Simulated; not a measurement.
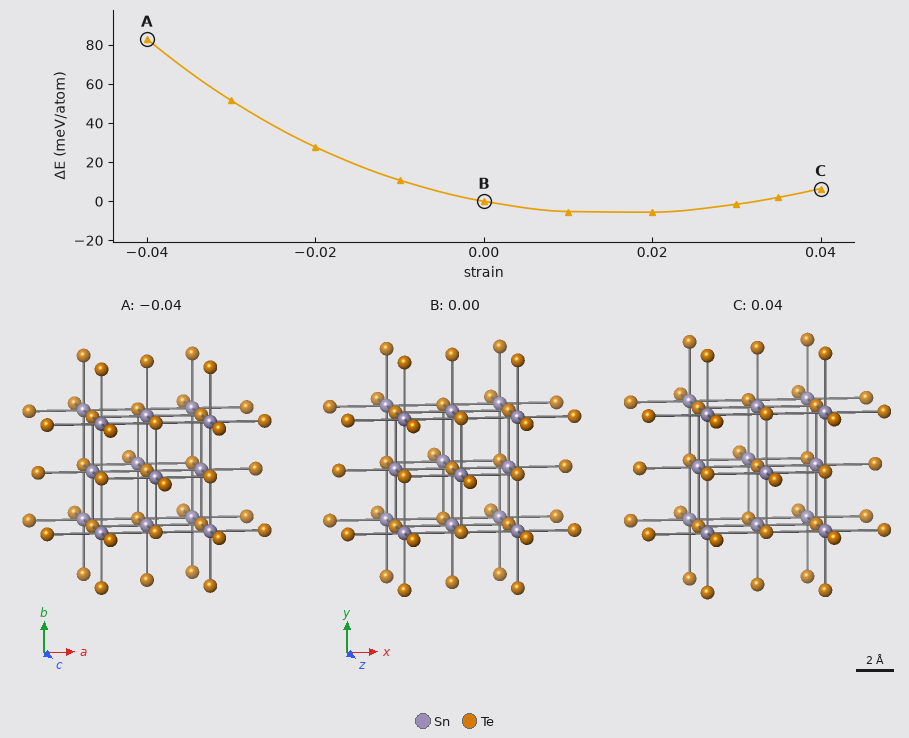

Solid SnTe (Fm-3m): the cell is strained equally along x and y, with the atoms kept at their fractional coordinates. x, y and z are the Cartesian axes of the input. The lettered frames are marked on the plot. Style: ball-and-stick. Shown: the conventional cell (4 times the calculation's cell), along the c axis, with a slight tilt. Lengths and directions refer to the drawn axes.

Method: DFT PBE, scalar-relativistic, plane waves, PAW. Set-up: plane-wave cutoff 420 eV; k-point mesh 10 × 10 × 10; occupations gaussian; smearing width 0.03 eV; no spin polarisation. Energies (free energies at the smearing named) are counted from the cell as listed in its source, which wasn't relaxed.

Q: Describe the profile.

A: The lowest computed point lies at the strain 0.02 (−5.6 meV/atom). The end points stand at 82.9 meV/atom (−0.04) and 6.5 meV/atom (0.04). The unrelaxed reference is under a pressure of 2.0 GPa, which tilts the curve. The distortion takes the space group from Fm-3m to I4/mmm. At the strain −0.04 the cell of the drawing goes a 6.313 → 6.060 Å, b 6.313 → 6.060 Å.

Run times: 10 of the runs behind this (PBE single point; inputs of 2 atoms) took 4.3 to 8.7 s of wall time each (median 6.4 s), on one thread of Arm Neoverse V2. Launch command: `dft run input.yaml --threads 1 --pin off --max-ram 2560MiB --backend cpu --events-out ev --progress --plain --runs-dir out`. The hosts were shared with other jobs. The program was a development build.
